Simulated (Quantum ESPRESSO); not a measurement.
## Energy of SiO₂ along an even scaling of the cell

System: SiO₂ (12 atoms in the cell).
Method: Kohn-Sham DFT of a periodic cell, PBE, SSSP 1.3 efficiency PBE, no spin polarisation (Quantum ESPRESSO 7.5).

The 7 runs differ only in the geometry, by an even scaling of the cell at fixed fractional positions. The structure derives from a Materials Project entry.

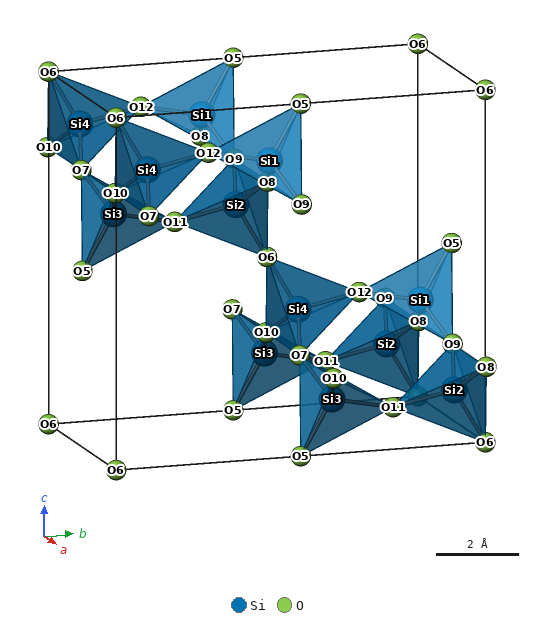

Figure 1. The structure of run 4 (polyhedral view of the cell 2 times as large as that of the calculation, set on its symmetry axes, seen slightly off an axis; polyhedra are completed across the faces of the cell; atoms are numbered from 1 in the order of the input).

### Input of run 4
```
&CONTROL
  calculation = 'scf'
  prefix = 'pwscf'
  outdir = './tmp'
  pseudo_dir = './pseudo'
  tprnfor = .true.
  tstress = .true.
  disk_io = 'nowf'
/
&SYSTEM
  ibrav = 0
  nat = 12
  ntyp = 2
  ecutwfc = 55
  ecutrho = 440
  nbnd = 43
  occupations = 'smearing'
  smearing = 'fd'
  degauss = 0.00367493
/
&ELECTRONS
  conv_thr = 2.4d-09
  electron_maxstep = 120
  mixing_beta = 0.5
/
ATOMIC_SPECIES
Si    28.0850 Si.pbe-n-rrkjus_psl.1.0.0.UPF
O     15.9990 O.pbe-n-kjpaw_psl.0.1.UPF
CELL_PARAMETERS angstrom
  -2.6233364600    4.7767535050    4.4416747250
   2.6233364600   -4.7767535050    4.4416747250
   2.6233364600    4.7767535050   -4.4416747250
ATOMIC_POSITIONS crystal
Si     0.2603409800    0.8449448900    0.4153960900
Si     0.0704512000    0.1550551100    0.9153960900
Si     0.7396590200    0.1550551100    0.5846039100
Si     0.9295488000    0.8449448900    0.0846039100
O      0.5000000000    0.0000000000    0.5000000000
O      0.0000000000    0.0000000000    0.0000000000
O      0.7931754100    0.0000000000    0.2931754100
O      0.2068245900    0.5000000000    0.2068245900
O      0.2068245900    0.0000000000    0.7068245900
O      0.7931754100    0.5000000000    0.7931754100
O      0.8693111300    0.1193111300    0.7500000000
O      0.1306888700    0.8806888700    0.2500000000
K_POINTS automatic
6 6 6 0 0 0
```

Command:
```bash
OMP_NUM_THREADS=1 mpirun -n 2 pw.x -nk 2 -in pw.in > pw.out
```

Lattice vectors (Å) and fractional positions of run 4:
```
  -2.623336    4.776754    4.441675
   2.623336   -4.776754    4.441675
   2.623336    4.776754   -4.441675
Si  0.260341  0.844945  0.415396
Si  0.070451  0.155055  0.915396
Si  0.739659  0.155055  0.584604
Si  0.929549  0.844945  0.084604
O   0.500000  0.000000  0.500000
O   0.000000  0.000000  0.000000
O   0.793175 -0.000000  0.293175
O   0.206825  0.500000  0.206825
O   0.206825  0.000000  0.706825
O   0.793175  0.500000  0.793175
O   0.869311  0.119311  0.750000
O   0.130689  0.880689  0.250000
```

Run 5 differs from it as follows:
```diff
-  -2.6233364600    4.7767535050    4.4416747250
-   2.6233364600   -4.7767535050    4.4416747250
-   2.6233364600    4.7767535050   -4.4416747250
+  -2.6407100555    4.8083885561    4.4710906467
+   2.6407100555   -4.8083885561    4.4710906467
+   2.6407100555    4.8083885561   -4.4710906467
```

### Results, with one run withheld

| run | volume per atom (Å³) | free energy per atom, from the lowest run given (meV) | pressure (GPa) | gap on the mesh (eV) |
| --- | --- | --- | --- | --- |
| 1 | 17.440 | 65.76 | 13.85 | 5.61 |
| 2 | 17.811 | 37.71 | 10.14 | 5.57 |
| 3 | 18.182 | 17.84 | 6.78 | 5.53 |
| 4 | 18.553 | 5.39 | 3.74 | 5.48 |
| 5 | 18.924 | ? | ? | ? |
| 6 | 19.295 | 0.00 | −1.52 | 5.33 |
| 7 | 19.666 | 5.86 | −3.77 | 5.23 |

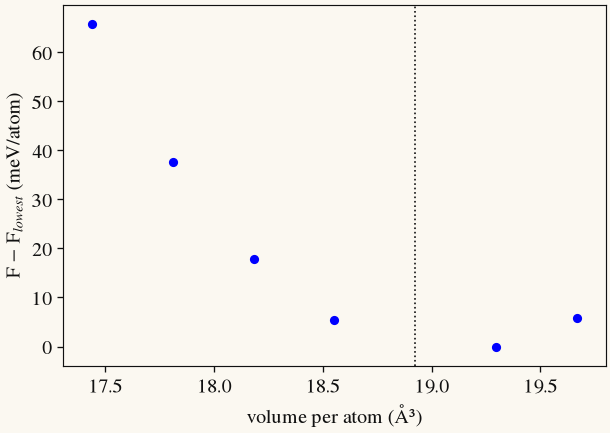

Figure 2. Free energy per atom of the runs given; the dotted line marks run 5.

Estimate the energy of run 5 from the others.

A cubic polynomial in V^(−2/3) (the Birch–Murnaghan form), fitted to the 6 runs given, misses them by under 0.01 meV per atom. With x = V^(−2/3) − 0.14315 Å⁻², it reads F = 7.756 + 5539.8 x + 8.8572e+05 x² + 1.3039e+05 x³ (meV per atom). At run 5 it gives −0.35 meV per atom, and the run itself gives −0.35. The slope of the fit gives a pressure −dF/dV of 1.12 GPa there, and the run prints 0.98 GPa. The two needn't agree exactly: the fit is approximate, and the printed stress is taken on a finite basis. The fit has its minimum at 19.086 Å³ per atom, where V d²F/dV² gives 129 GPa. Cell shape and fractional positions are held, so this is the stiffness under even scaling; the relaxed bulk modulus wasn't computed. The gap on the mesh goes, without turning, from 5.61 eV in run 1 to 5.23 eV in run 7; run 5 has 5.41 eV. These are gaps of this functional on this mesh, which can miss the band edges; they aren't the measured gap.

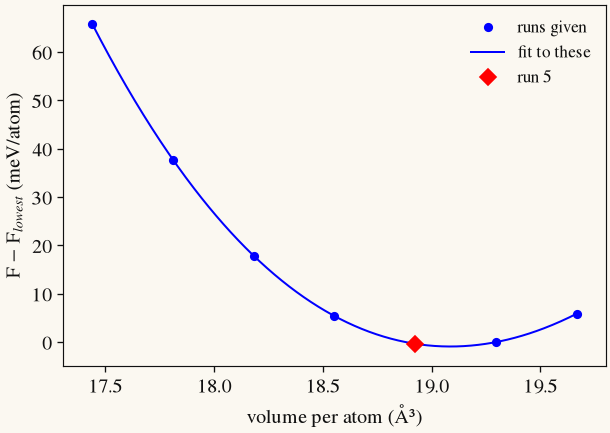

Figure 3. The fit and the withheld run.

### Some lines of the output (run 5)
```
[...]
     total energy              =    -380.27770350 Ry
     total energy              =    -380.29761943 Ry
     total energy              =    -380.30541070 Ry
     total energy              =    -380.30639361 Ry
     total energy              =    -380.30663443 Ry
     total energy              =    -380.30667687 Ry
     total energy              =    -380.30667917 Ry
     total energy              =    -380.30667916 Ry
     total energy              =    -380.30667908 Ry
     the Fermi energy is     2.9596 ev
!    total energy              =    -380.30667913 Ry
     The total energy is F=E-TS. E is the sum of the following terms:
     Computing stress (Cartesian axis) and pressure
          total   stress  (Ry/bohr**3)                   (kbar)     P=        9.82
```

Cost: 7 timed runs behind this (PBE single point; inputs of 12 atoms) needed 4.1 to 5.7 min of wall time each (median 5.1 min), on 2 MPI ranks of Arm Neoverse V1 or Arm Neoverse V2. The hosts were shared, so the times are rough.
